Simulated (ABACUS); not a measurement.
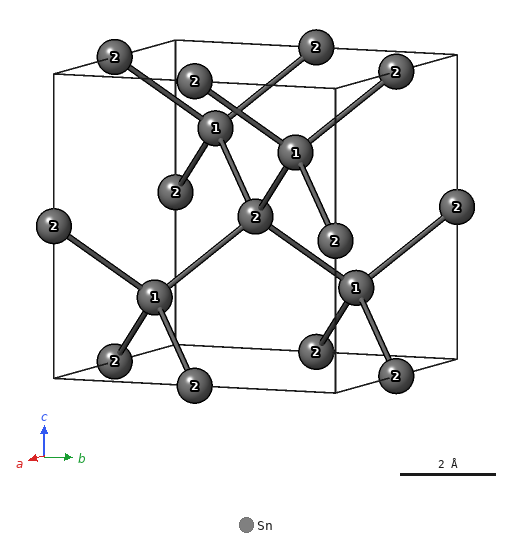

Figure 1. The structure as given in the input (ball-and-stick view of the cell 4 times as large as that of the calculation, set on its symmetry axes, seen slightly off an axis; atoms are numbered from 1 in the order of the input).

## Sn: band-structure run (part 1 of 2)

Sn (Fd-3m, 2 atoms in the cell), computed with Kohn-Sham DFT of a periodic cell, PBEsol, SSSP 1.3 efficiency PBE, no spin polarisation (ABACUS 3.10.1).

The structure derives from an entry of the Crystallography Open Database.

## The program's output
```
ABACUS v3.10.1

               Atomic-orbital Based Ab-initio Computation at UStc

 ------------------------------------------------------------------------------------

 READING GENERAL INFORMATION
                           global_out_dir = OUT.Sn/
                           global_in_card = INPUT
                               pseudo_dir = ./
                              orbital_dir =
                                    DSIZE = 4
                                    GSIZE = 1

 READING UNITCELL INFORMATION
                                    ntype = 1
                  lattice constant (Bohr) = 1.88973
              lattice constant (Angstrom) = 1

 READING ATOM TYPE 1
                               atom label = Sn
                      L=0, number of zeta = 1
                      L=1, number of zeta = 1
                      L=2, number of zeta = 1
             number of atom for this type = 2

                        TOTAL ATOM NUMBER = 2
CARTESIAN COORDINATES ( UNIT =       1.889726124600 Bohr ).
    atom                   x                   y                   z     mag                  vx                  vy                  vz
tauc_Sn1            4.8500142000        4.8500142000        4.8500142000  0.0000        0.0000000000        0.0000000000        0.0000000000
tauc_Sn2            3.2333428000        3.2333428000        3.2333428000  0.0000        0.0000000000        0.0000000000        0.0000000000

                          Volume (Bohr^3) = 456.228
                             Volume (A^3) = 67.6059

 Lattice vectors: (Cartesian coordinate: in unit of a_0)
                   +0            +3.23334            +3.23334
             +3.23334                  +0            +3.23334
             +3.23334            +3.23334                  +0
 Reciprocal vectors: (Cartesian coordinate: in unit of 2 pi/a_0)
            -0.154639           +0.154639           +0.154639
            +0.154639           -0.154639           +0.154639
            +0.154639           +0.154639           -0.154639
 The esolver type has been set to : ksdft_pw

                PAO radial cut off (Bohr) = 10

 Read in pseudopotential file is Sn_pbe_v1.uspp.F.UPF
                     pseudopotential type = US
          exchange-correlation functional = PBE
                 nonlocal core correction = 1
                        valence electrons = 14
                                     lmax = 2
                           number of zeta = 3
                     number of projectors = 6
                           L of projector = 0
                           L of projector = 0
                           L of projector = 1
                           L of projector = 1
                           L of projector = 2
                           L of projector = 2
 XC functional updated to : pbesol
          exchange-correlation functional = PBESOL
     initial pseudo atomic orbital number = 18

 SETUP THE ELECTRONS NUMBER
            electron number of element Sn = 14
      total electron number of element Sn = 28
            AUTOSET number of electrons:  = 28
                           occupied bands = 14
                                   NBANDS = 24
                                   NLOCAL = 18

%%%%%%%%%%%%%%%%%%%%%%%%%%%%%%%%%%%%%%%%%%%%%%%%%%%%%%%%%%%%%%%%%%%%%%%%%%%%%%%%%%%%%%%%%%%%%%%%%%%%%%%%%%
 Warning: the number of valence electrons in pseudopotential > 4 for Sn: [Kr] 4d10 5s2 5p2
 Pseudopotentials with additional electrons can yield (more) accurate outcomes, but may be less efficient.
 If you're confident that your chosen pseudopotential is appropriate, you can safely ignore this warning.
%%%%%%%%%%%%%%%%%%%%%%%%%%%%%%%%%%%%%%%%%%%%%%%%%%%%%%%%%%%%%%%%%%%%%%%%%%%%%%%%%%%%%%%%%%%%%%%%%%%%%%%%%%

 SETUP THE PLANE WAVE BASIS
 energy cutoff for charge/potential (unit:Ry) = 220
            fft grid for charge/potential = [ 45, 45, 45 ]
                        fft grid division = [ 1, 1, 1 ]
        big fft grid for charge/potential = [ 60, 60, 60 ]
                                     nbxx = 216000
                                     nrxx = 91125

 SETUP PLANE WAVES FOR CHARGE/POTENTIAL
                    number of plane waves = 25125
                         number of sticks = 1135

 PARALLEL PW FOR CHARGE/POTENTIAL
     PROC   COLUMNS(POT)             PW
        1           1135          25125
 --------------- sum -------------------
        1           1135          25125
                            number of |g| = 280
                                  max |g| = 19.8957
                                  min |g| = 0

 energy cutoff for dense charge/potential (unit:Ry) = 440
      fft grid for dense charge/potential = [ 60, 60, 60 ]
                                     nrxx = 216000

 SETUP PLANE WAVES FOR dense CHARGE/POTENTIAL
                    number of plane waves = 70985
                         number of sticks = 2257

 PARALLEL PW FOR dense CHARGE/POTENTIAL
     PROC   COLUMNS(POT)             PW
        1           2257          70985
 --------------- sum -------------------
        1           2257          70985
                            number of |g| = 557
                                  max |g| = 39.7915
                                  min |g| = 0

----------- Double Check Mixing Parameters Begin ------------
mixing_type: broyden
mixing_beta: 0.7
mixing_gg0: 1
mixing_gg0_min: 0.1
mixing_ndim: 8
----------- Double Check Mixing Parameters End ------------

 LATTICE VECTORS: (CARTESIAN COORDINATE: IN UNIT OF A0)
                   +0            +3.23334            +3.23334
             +3.23334                  +0            +3.23334
             +3.23334            +3.23334                  +0
                       right hand lattice = 1
                                   NORM_A = 4.57264
                                   NORM_B = 4.57264
                                   NORM_C = 4.57264
                           ALPHA (DEGREE) = 60
                           BETA  (DEGREE) = 60
                           GAMMA (DEGREE) = 60

 The lattice vectors have been changed (STRU_SIMPLE.cif)

(for optimal symmetric configuration:)
                             BRAVAIS TYPE = 3
                     BRAVAIS LATTICE NAME = 03. Cubic F (face-centered)
                                    ibrav = 3
                                    IBRAV = 3
                                  BRAVAIS = FACE CENTERED CUBIC
                       LATTICE CONSTANT A = 6.46669
Original cell was already a primitive cell.
                        ROTATION MATRICES = 48
              PURE POINT GROUP OPERATIONS = 24
                   SPACE GROUP OPERATIONS = 48
                                       C2 = 3
                                       C3 = 8
                                       C4 = 0
                                       C6 = 0
                                       S1 = 6
                                       S3 = 0
                                       S4 = 6
                                       S6 = 0
                              POINT GROUP = T_d
               POINT GROUP IN SPACE GROUP = O_h

 SETUP K-POINTS
                                    nspin = 1
                   Input type of k points = Monkhorst-Pack(Gamma)
                                   nkstot = 216
                       right hand lattice = 1
(for reciprocal lattice: )
                             BRAVAIS TYPE = 2
                     BRAVAIS LATTICE NAME = 02. Cubic I (body-centered)
                                    ibrav = 2
                       right hand lattice = 1
(for k-lattice: )
                             BRAVAIS TYPE = 2
                     BRAVAIS LATTICE NAME = 02. Cubic I (body-centered)
                                    ibrav = 2
                       right hand lattice = 1
                        ROTATION MATRICES = 48
                               nkstot_ibz = 16
K-POINTS REDUCTION ACCORDING TO SYMMETRY
     IBZ    DIRECT_X    DIRECT_Y    DIRECT_Z  WEIGHT  ibz2bz
       1  0.00000000  0.00000000  0.00000000  0.0046       0
       2  0.16666667  0.16666667  0.16666667  0.0370       1
       3  0.33333333  0.33333333  0.33333333  0.0370       2
       4  0.50000000  0.50000000  0.50000000  0.0185       3
       5  0.16666667  0.16666667  0.00000000  0.0278       7
       6  0.33333333  0.33333333  0.16666667  0.1111       8
       7  0.50000000  0.50000000  0.33333333  0.1111       9
       8  0.50000000  0.33333333  0.33333333  0.1111      10
       9  0.33333333  0.16666667  0.16666667  0.0556      11
      10  0.33333333  0.33333333  0.00000000  0.0278      14
      11  0.50000000  0.50000000  0.16666667  0.1111      15
      12 -0.33333333  0.33333333  0.33333333  0.0556      16
      13  0.50000000  0.50000000  0.00000000  0.0139      21
      14  0.50000000  0.33333333  0.16666667  0.1111      51
      15  0.50000000  0.33333333 -0.33333333  0.1111      52
      16  0.50000000  0.33333333 -0.16666667  0.0556      58

                               nkstot now = 16
[... K-POINTS DIRECT COORDINATES: 16 rows ...]

           k-point number in this process = 4
       minimum distributed K point number = 4
[... stars of the k points ...]

[... K-POINTS CARTESIAN COORDINATES: 4 rows ...]

[... K-POINTS DIRECT COORDINATES: 4 rows ...]

 SETUP PLANE WAVES FOR WAVE FUNCTIONS
     energy cutoff for wavefunc (unit:Ry) = 55
              fft grid for wave functions = [ 45, 45, 45 ]
                    number of plane waves = 3719
                         number of sticks = 313

 PARALLEL PW FOR WAVE FUNCTIONS
     PROC   COLUMNS(POT)             PW
        1            313           3719
 --------------- sum -------------------
        1            313           3719

 SETUP NONLOCAL PSEUDOPOTENTIALS IN PLANE WAVE BASIS
 Sn non-local projectors:
 projector 1 L=0
 projector 2 L=0
 projector 3 L=1
 projector 4 L=1
 projector 5 L=2
 projector 6 L=2
      TOTAL NUMBER OF NONLOCAL PROJECTORS = 36

 Init Non-Local PseudoPotential table :
 Init Non-Local-Pseudopotential done.

                                     npwx = 3143

 Make real space PAO into reciprocal space.
       max mesh points in Pseudopotential = 769
     dq(describe PAO in reciprocal space) = 0.01
                                    max q = 894

 number of pseudo atomic orbitals for Sn is 3
WARNING: norm of atomic wavefunction # 3 of atomic type Sn is 0.999978, renormalized

 -------------------------------------------
 SELF-CONSISTENT
 -------------------------------------------
                                 init_chg = atomic

 PW ALGORITHM --------------- ION=   1  ELEC=   1--------------------------------

 Density error is 2.49732121888
                          Error Threshold = 0.01
----------------------------------------------------------
     Energy           Rydberg                 eV
----------------------------------------------------------
 E_KohnSham     -324.8317500379      -4419.5626918271
 E_Harris       -350.7751142334      -4772.5402701750
 E_Fermi        0.6912477325         9.4049078920
----------------------------------------------------------

 PW ALGORITHM --------------- ION=   1  ELEC=   2--------------------------------

 Density error is 0.144816857851
                          Error Threshold = 0.00891900435313
----------------------------------------------------------
     Energy           Rydberg                 eV
----------------------------------------------------------
 E_KohnSham     -325.6367119777      -4430.5147608811
 E_Harris       -321.5146429586      -4374.4311346730
 E_Fermi        0.5589705651         7.6051846991
----------------------------------------------------------

 PW ALGORITHM --------------- ION=   1  ELEC=   3--------------------------------

 Density error is 0.00280407052898
                          Error Threshold = 0.000517203063755
----------------------------------------------------------
     Energy           Rydberg                 eV
```

Command: `OMP_NUM_THREADS=1 mpirun -np 4 abacus > log`.
